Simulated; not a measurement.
## Electronic structure of AlAs in real space

Input file:

```
crystal:
  lattice:
    - [4.002394052, 0.0, 0.0]
    - [-2.001197026, 3.466174925, 0.0]
    - [0.0, 0.0, 6.577805]
  atoms:
    - { symbol: Al, position: [0.33333333, 0.66666667, 0.000683] }
    - { symbol: Al, position: [0.66666667, 0.33333333, 0.500683] }
    - { symbol: As, position: [0.33333333, 0.66666667, 0.375317] }
    - { symbol: As, position: [0.66666667, 0.33333333, 0.875317] }
basis:
  ecutwfc: 420
kpoints:
  mp_grid: { grid: [12, 12, 4] }
hamiltonian:
  xc: pbe
scf:
  occupations: { method: gaussian, width: 0.02 }
output:
  forces: true
  stress: true
  eigenvalues: true
  write_density: true
  write_potential: true
  elf: true
  volumetric_format: npy
relax:
  adjacent_minimum: "off"
  f_tol: 0.005
  max_steps: 80
  cell: { stress_tol: 0.05 }
```

Run with:

```sh
dft run input.yaml --threads 4 --pin off --max-ram 10240MiB --backend cpu --events-out ev --progress --plain --runs-dir out
```

Below, planes, directions and counts refer to the conventional cell (a = 4.04 Å, b = 4.04 Å, c = 6.64 Å, α = 90.00°, β = 90.00°, γ = 120.00°).

The fields are those of the relaxed geometry.

Space group P6₃mc; a structure from a database of computed crystals, not necessarily the ambient phase.

All numbers below come from DFT PBE, scalar-relativistic, plane waves, PAW.

In a PAW calculation such maps are meaningful between the atoms, not at the nuclei.

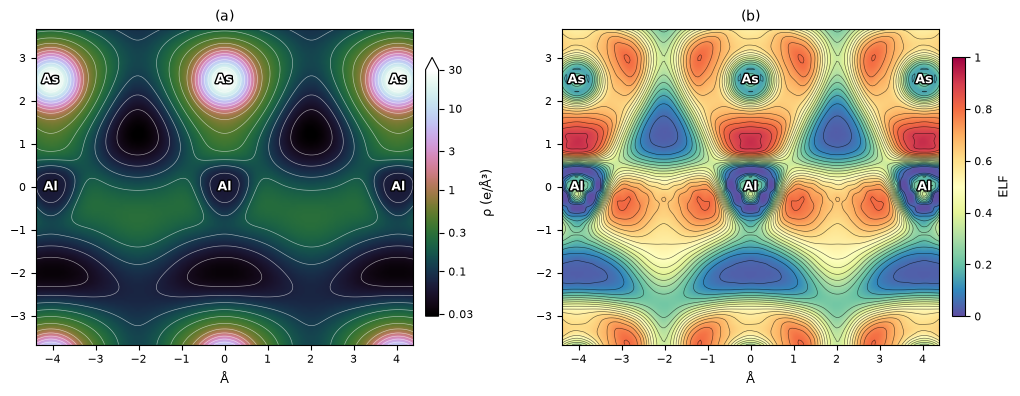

Figure 1. (a) valence charge density (pseudo); (b) electron localisation function on the (100) plane of the conventional cell.

Read the bonding off the picture.

The plane passes through Al and As nuclei.
Al–As (2.49 Å): the density is about 0.46 e/Å³ at the midpoint; the ELF peaks at about 0.95 between the atoms (a shared electron pair).
Between the atoms the lowest density in this plane is 0.03 e/Å³.

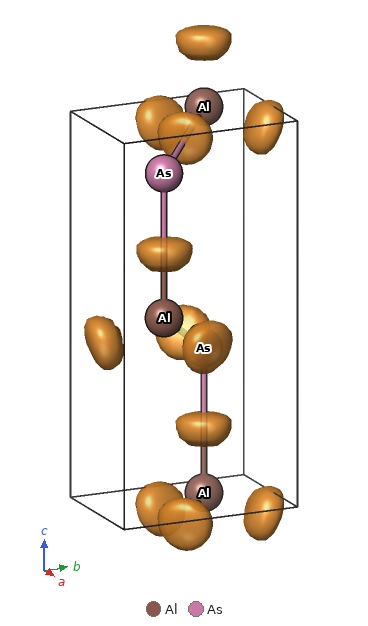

Figure 2. Isosurface of the ELF at 0.85 (orange), seen slightly off an axis. Only the valence region is drawn (cores and ρ < 0.01 e/Å³ removed). Sticks mark near contacts.

Describe the localisation domains.

The ELF exceeds this value in eight regions between bonded Al–As atoms (shared pairs), counted in one cell of 4 atoms. Regions shared between cells count once. Along the contacts the grid gives the following. Al–As (2.48 Å): the ELF peaks at about 0.90 between the atoms; localised, covalent bonding.

Metal or insulator at this level of theory?

It is gapped, with a Kohn–Sham gap of 1.7 eV on the k-point mesh, an upper bound to the gap of this method.
